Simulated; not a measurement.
# Mending a single-point calculation on HfO2

System: HfO2 (6 atoms in the cell, total charge +6).
Method of run A: DFT, PBE, plane waves, PAW, no spin polarisation.

The structure derives from a Materials Project entry. Some settings of this run were made unusual or wrong on purpose. Text and figures count atoms from 1; the logs count them from 0 in places.

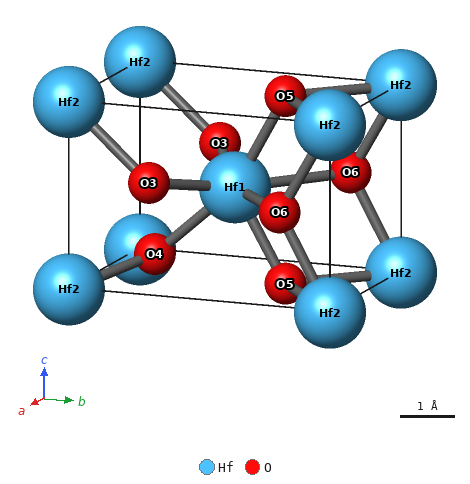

The input geometry (ball-and-stick view of the cell of the calculation, set on other vectors, seen slightly off an axis; atoms are numbered from 1 in the order of the input). An atom can appear more than once, as a periodic image.

**Input, run A**
```yaml
crystal:
  lattice:
    - [3.6043047991, 0.0, 0.0]
    - [0.0, 3.6043047991, 0.0]
    - [0.0, 0.0, 5.2639673039]
  atoms:
    - { symbol: Hf, position: [0.5, 0.4911763947, 0.5] }
    - { symbol: Hf, position: [0.0, -0.0088236053, 0.0] }
    - { symbol: O, position: [0.0, 0.5971061049, 0.6932520932] }
    - { symbol: O, position: [0.5, 0.0971061049, 0.8067479068] }
    - { symbol: O, position: [0.5, 0.0013317764, 0.3067479068] }
    - { symbol: O, position: [0.0, 0.5013317764, 0.1932520932] }
basis:
  ecutwfc: 420
kpoints:
  mp_grid: { grid: [6, 6, 4] }
hamiltonian:
  xc: pbe
scf:
  occupations: { method: gaussian, width: 0.05 }
  max_iter: 60
output:
  forces: true
  eigenvalues: true
  stress: true
total_charge: 6
```

Command:
```bash
dft run input.yaml --threads 2 --pin off --max-ram 5120MiB --backend cpu --events-out ev --progress --plain --runs-dir out
```

Hardware: 2 threads of Arm Neoverse V2, 24 GiB of memory available, shared host.

**Output, shortened to warnings, some set-up lines, iterations and results (run A)**
```
Basis set: ecut = 420 eV, 1321 PW (Γ), exchange–correlation on 50×50×72 points (8 copies of the dense FFT grid, shifted against one another)
Symmetry: 4 space group operations
k-points: 48 of 144 (time reversal used)
Initial density: superposition of atomic densities (neutral atoms scaled as one to the charged cell's electrons: chi_scale 0, normalization atom), corrected by the library's trained network
[...]
SCF iter   1: F=—  HF=-33860.229950 eV  |F-HF|=—  |Δ(HF+E_count)|=         —  Δρ=4.92e-1  dr2=2.03e2  ethr=1.77e-3  ⟨swp⟩=5.4  Hψ=8370  notcnv=0
SCF iter   2: F=—  HF=-33806.638872 eV  |F-HF|=—  |Δ(HF+E_count)|=    5.36e1  Δρ=2.74e-1  dr2=3.31e1  ethr=1.77e-3  ⟨swp⟩=6.5  Hψ=6823  notcnv=0  defer=97
SCF iter   3: F=—  HF=-33811.021111 eV  |F-HF|=—  |Δ(HF+E_count)|=    4.38e0  Δρ=1.02e-1  dr2=5.12e0  ethr=1.77e-3  ⟨swp⟩=4.9  Hψ=6969  notcnv=0  defer=92
SCF iter   4: F=—  HF=-33800.532150 eV  |F-HF|=—  |Δ(HF+E_count)|=    1.05e1  Δρ=4.24e-2  dr2=8.98e-1  ethr=1.77e-3  ⟨swp⟩=4.5  Hψ=6383  notcnv=0  defer=84
SCF iter   5: F=—  HF=-33799.890866 eV  |F-HF|=—  |Δ(HF+E_count)|=   6.41e-1  Δρ=1.58e-2  dr2=1.72e-1  ethr=1.28e-3  ⟨swp⟩=3.3  Hψ=4492  notcnv=0  defer=80
SCF iter   6: F=—  HF=-33799.835477 eV  |F-HF|=—  |Δ(HF+E_count)|=   5.54e-2  Δρ=6.40e-3  dr2=3.11e-2  ethr=2.46e-4  ⟨swp⟩=4.1  Hψ=4529  notcnv=0  defer=81
SCF iter   7: F=—  HF=-33799.827252 eV  |F-HF|=—  |Δ(HF+E_count)|=   8.23e-3  Δρ=2.56e-3  dr2=5.70e-3  ethr=4.44e-5  ⟨swp⟩=2.1  Hψ=2693  notcnv=0  defer=78
SCF iter   8: F=—  HF=-33799.825716 eV  |F-HF|=—  |Δ(HF+E_count)|=   1.54e-3  Δρ=8.58e-4  dr2=3.07e-4  ethr=8.15e-6  ⟨swp⟩=2.1  Hψ=3367  notcnv=0  defer=78
SCF iter   9: F=—  HF=-33799.825661 eV  |F-HF|=—  |Δ(HF+E_count)|=   5.52e-5  Δρ=1.50e-4  dr2=9.14e-6  ethr=4.39e-7  ⟨swp⟩=2.0  Hψ=3541  notcnv=0  defer=78
SCF iter  10: F=—  HF=-33799.825579 eV  |F-HF|=—  |Δ(HF+E_count)|=   8.22e-5  Δρ=5.54e-5  dr2=1.79e-6  ethr=1.31e-8  ⟨swp⟩=2.0  Hψ=3673  notcnv=0  defer=78
SCF iter  11: F=-33799.825579 eV  HF=-33799.825579 eV  |F-HF|=4.76e-8  |Δ(HF+E_count)|=   1.28e-7  Δρ=1.28e-5  dr2=4.82e-8  ethr=1.43e-10  ⟨swp⟩=11.1  Hψ=11455  notcnv=0
SCF 1 converged in 11 iterations: F = -33799.825579 eV  dr2 = 4.82e-8
SCF converged after 11 iterations
Free energy (F): -33799.825579 eV
Harris-Foulkes:  -33799.825579 eV  (|F-HF|=4.76e-8)
Internal energy: -33799.816196 eV  (E = F + TS)
E sigma→0 (E₀):  -33799.820887 eV
Entropy (-TS):   -0.009383 eV (-1.564 meV/atom)
Fermi energy:    11.184086 eV
--- Per-component energies (eV) ---
  E_band       = -75.780935
  E_kinetic    = 1402.857357
  E_local      = -11805.759403  (includes V_loc(G=0)·N_el)
  E_nonlocal   = -2306.556958
  E_hartree    = 5349.818807
  E_xc         = -823.920425
  E_vxc        = -815.632272  (∫ρ·V_xc dr)
  E_paw        = -14459.907586  (= ΣΔE_a)
  E_vpaw       = 2749.671778  (= ΣTr[D̂ρ^β])
  E_aug_tail   = 0.008605  (compensation charges beyond the density's cutoff)
  E_ewald      = -11156.356593
  E_smearing   = -0.009383  (= −TS)
  E_closure    = -0.000000  (closes the sum)
  E_deformation_potential = 141.745268  (in the stress; not in F)
  Σ components = -33799.825579   (vs F -33799.825579, Δ=0.00e0)
--- Forces (eV/Å), atoms counted from 1 ---
  atom   1  Hf     0.00000000     0.67699511    -0.11260356
  atom   2  Hf     0.00000000     0.67699511     0.11260356
  atom   3  O     -0.00000000     0.03968918     1.27479415
  atom   4  O      0.00000000     0.03968918    -1.27479415
  atom   5  O      0.00000000    -0.71663084    -2.23424555
  atom   6  O     -0.00000000    -0.71663084     2.23424555
  max |Σ_I F_I| component: 1.07e-4 eV/Å
--- Stress (GPa, compression-positive) ---
       72.398663      -0.000000      -0.000000
       -0.000000      84.227466      -0.000000
       -0.000000      -0.000000      74.072546
  P = ⅓ Tr σ = 76.8996 GPa (768.996 kbar)
```

What should be changed in this input?

The input was spoiled on purpose: a charge that the system can't hold (`total_charge`). So large a charge makes the cell unphysical, and its energy depends on the uniform background. The run converged all the same; its numbers are those of the faulty input and shouldn't be used. The cell is charged and computed with a neutralising background, so its energy and pressure depend on the cell and aren't those of a real crystal.

A run of the same system that converges differs from this input as follows (lines with − go, lines with + come):
```diff
-  max_iter: 60
-total_charge: 6
```

**Output, shortened to warnings, some set-up lines, iterations and results (run B)**
```
Basis set: ecut = 420 eV, 1321 PW (Γ), exchange–correlation on 50×50×72 points (8 copies of the dense FFT grid, shifted against one another)
Symmetry: 4 space group operations
k-points: 48 of 144 (time reversal used)
Initial density: superposition of atomic densities (neutral atoms: chi_scale 0, normalization atom), corrected by the library's trained network
[...]
SCF iter   1: F=—  HF=-33722.970889 eV  |F-HF|=—  |Δ(HF+E_count)|=         —  Δρ=3.16e-3  dr2=2.09e-3  ethr=1.77e-3  ⟨swp⟩=5.8  Hψ=7010  notcnv=0  defer=6
SCF iter   2: F=—  HF=-33722.972204 eV  |F-HF|=—  |Δ(HF+E_count)|=   1.32e-3  Δρ=1.67e-3  dr2=6.37e-4  ethr=2.75e-6  ⟨swp⟩=2.1  Hψ=4255  notcnv=0  defer=6
SCF iter   3: F=—  HF=-33722.972785 eV  |F-HF|=—  |Δ(HF+E_count)|=   5.80e-4  Δρ=6.09e-4  dr2=1.82e-4  ethr=8.38e-7  ⟨swp⟩=2.0  Hψ=3511  notcnv=0  defer=1
SCF iter   4: F=—  HF=-33722.972801 eV  |F-HF|=—  |Δ(HF+E_count)|=   1.67e-5  Δρ=1.58e-4  dr2=1.58e-5  ethr=2.39e-7  ⟨swp⟩=2.0  Hψ=3492  notcnv=0  defer=1
SCF iter   5: F=—  HF=-33722.972732 eV  |F-HF|=—  |Δ(HF+E_count)|=   6.88e-5  Δρ=7.76e-5  dr2=3.99e-6  ethr=2.08e-8  ⟨swp⟩=2.0  Hψ=3796  notcnv=0  defer=1
SCF iter   6: F=—  HF=-33722.972734 eV  |F-HF|=—  |Δ(HF+E_count)|=   1.61e-6  Δρ=2.69e-5  dr2=5.78e-7  ethr=5.26e-9  ⟨swp⟩=2.1  Hψ=3721  notcnv=0  defer=1
SCF iter   7: F=-33722.972735 eV  HF=-33722.972735 eV  |F-HF|=1.04e-7  |Δ(HF+E_count)|=   5.42e-7  Δρ=1.22e-5  dr2=8.19e-8  ethr=1.32e-10  ⟨swp⟩=7.1  Hψ=10134  notcnv=0
SCF 1 converged in 7 iterations: F = -33722.972735 eV  dr2 = 8.19e-8
SCF converged after 7 iterations
Free energy (F): -33722.972735 eV
Harris-Foulkes:  -33722.972735 eV  (|F-HF|=1.04e-7)
Internal energy: -33722.972735 eV  (E = F + TS)
E sigma→0 (E₀):  -33722.972735 eV
Fermi energy:    16.567049 eV
--- Per-component energies (eV) ---
  E_band       = 29.984636
  E_kinetic    = 1542.620131
  E_local      = -11849.604118  (includes V_loc(G=0)·N_el)
  E_nonlocal   = -2294.210273
  E_hartree    = 5415.939225
  E_xc         = -895.201112
  E_vxc        = -909.115743  (∫ρ·V_xc dr)
  E_paw        = -14486.169968  (= ΣΔE_a)
  E_vpaw       = 2708.417985  (= ΣTr[D̂ρ^β])
  E_aug_tail   = 0.009974  (compensation charges beyond the density's cutoff)
  E_ewald      = -11156.356593
  E_smearing   = -0.000000  (= −TS)
  E_closure    = 0.000000  (closes the sum)
  Σ components = -33722.972735   (vs F -33722.972735, Δ=0.00e0)
--- Forces (eV/Å), atoms counted from 1 ---
  atom   1  Hf     0.00000000     0.34531687    -0.24917915
  atom   2  Hf    -0.00000000     0.34531687     0.24917915
  atom   3  O      0.00000000    -0.31727267    -0.69270860
  atom   4  O     -0.00000000    -0.31727267     0.69270860
  atom   5  O      0.00000000    -0.02805286    -0.25413156
  atom   6  O     -0.00000000    -0.02805286     0.25413156
  max |Σ_I F_I| component: 1.73e-5 eV/Å
--- Stress (GPa, compression-positive) ---
       -2.541683       0.000000       0.000000
        0.000000       5.788184       0.000000
        0.000000       0.000000      -0.524430
  P = ⅓ Tr σ = 0.9074 GPa (9.074 kbar)
```

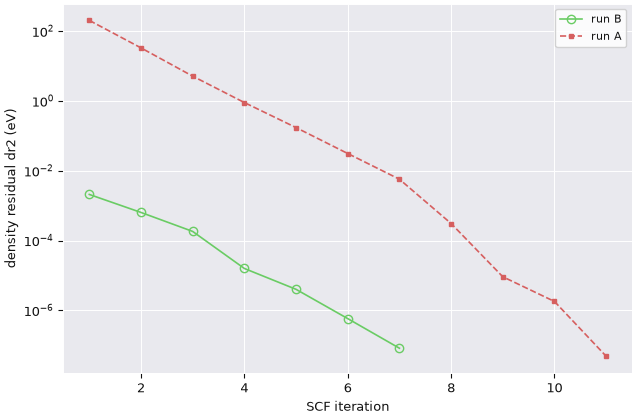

Convergence of the two runs: density residual dr2 against the SCF iteration. Run B takes 7 iterations in all, and run A takes 11.

**The two runs side by side**

```tsv
quantity	run A	run B
outcome	converged	converged
free energy per atom (eV)	−5633.3043	−5620.4955
energy per atom, smearing taken to zero (eV)	−5633.3035	−5620.4955
gap on the mesh (eV)	0.00	4.29
pressure (GPa)	76.90	0.91
largest force (eV/Å)	2.346	0.762
SCF iterations	11	7
irreducible k-points	48	48
plane waves at Γ	1321	1321
wall time (shared host)	10 s	6.2 s
```

The total energies belong to different systems, so their difference says nothing on which is more stable or more accurate. A gap of 4.29 eV opens on the mesh, where run A has none. The pressure goes from 76.90 to 0.91 GPa. The largest force goes from 2.346 to 0.762 eV/Å. A charged cell is computed with a uniform neutralising background, so its energy and pressure depend on the cell and aren't those of a real crystal. The SCF takes 7 iterations against 11. On the same kind of shared host run B took about 0.61 times as long.

Notes on run B: Spin–orbit coupling is left out, which matters for Hf.
